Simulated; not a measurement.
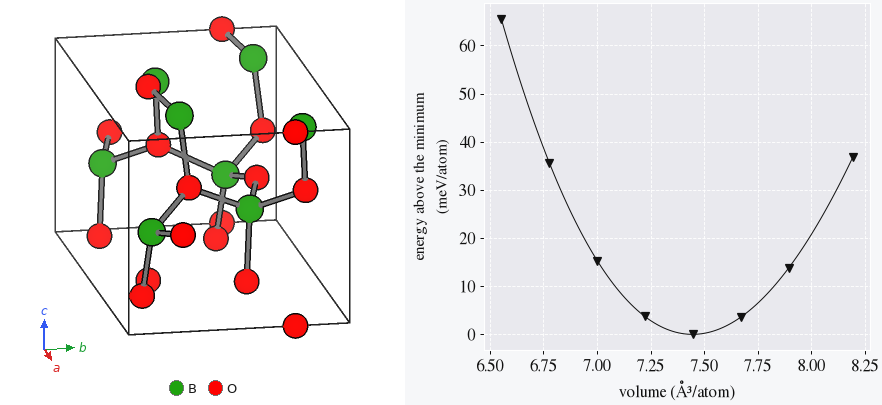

The figure shows the energy above the minimum against volume for B₂O₃, space group Cmc2_1 (No. 36). The conventional cell is drawn beside the plot.

Cell as given: a = 4.536 Å, b = 4.536 Å, c = 4.132 Å, α = 90.00°, β = 90.00°, γ = 61.19°; 10 atoms.

How it was computed, with an electronic-structure code: third-order Birch-Murnaghan fit to density functional energies at scaled volumes of the given relaxed cell, shape and atoms relaxed at each volume (as far as symmetry leaves them free); energies count from the fitted minimum; plane waves with PAW datasets, Γ-centred k mesh. Level: r2SCAN, no spin polarisation.

wave cutoff 500 eV; k mesh 6×6×6; occupations Gaussian; smearing width 0.02 eV.

> What equilibrium volume and bulk modulus follow from the curve?

A third-order Birch–Murnaghan fit gives V0 = 7.45 Å³/atom, B0 = 174 GPa.

The computed values:

```csv
volume (Å³/atom),energy above the minimum (meV/atom)
6.554,65.5
6.778,35.5
7.001,15.3
7.225,3.8
7.448,0.1
7.672,3.6
7.895,13.7
8.193,36.8
```

Wall times with 10 atoms in the input, where recorded: r2SCAN cell relaxation, 88 s; r2SCAN fixed-volume relaxation (7 runs), 90 s to 2.9 min each. They ran on 2 threads of Arm Neoverse V2 or Intel Xeon at 2.5 GHz (Skylake/Cascade Lake). This isn't a like-for-like benchmark. The hosts were shared, and the program was a development build.
